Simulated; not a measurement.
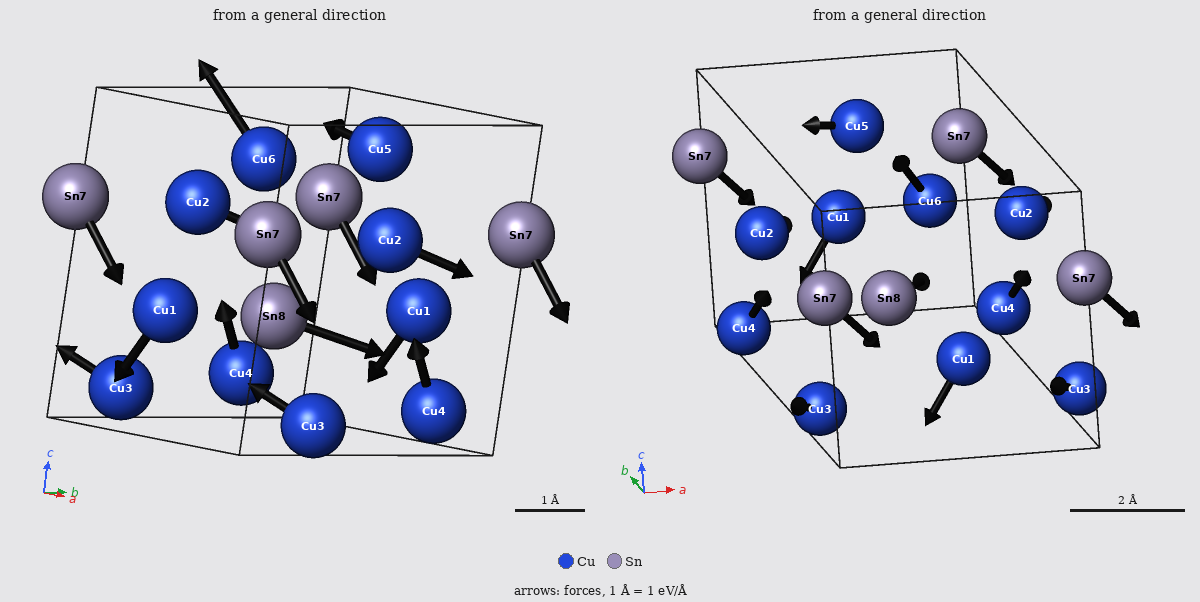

Shown here is a spheres-only view of the crystal, taken from two general directions. Thin lines show the simulation cell, with boundary atoms drawn in all their periodic places. The arrows are the computed forces on the atoms.

System: Cu₃Sn. Calculation details: DFT PBEsol, scalar-relativistic, plane waves, PAW; 420 eV cutoff, Brillouin-zone sampling on an 8×6×8 mesh, Gaussian smearing of 0.15 eV, no spin polarisation.

Question: Judging by the arrows, is the geometry relaxed?

Answer: No. The atoms still feel forces of up to about 1.3 eV/Å, far above a usual threshold of 0.01 to 0.03 eV/Å.

Question: Give the mean magnitude of the force by element.

Answer: Mean magnitudes: about Cu 0.9 eV/Å, Sn 1.2 eV/Å.

Its origin is a structure as deposited in the Crystallography Open Database. The cell was then strained or its atoms displaced on purpose. The program was used for an electronic-structure calculation on it.

The PBEsol single point behind this (8 atoms in its input) took 42 s of wall time on 2 threads of AMD EPYC 9R45 (Zen 5), with a peak memory of 1.6 GiB. The host was shared, so the time is rough. The program was a development build.
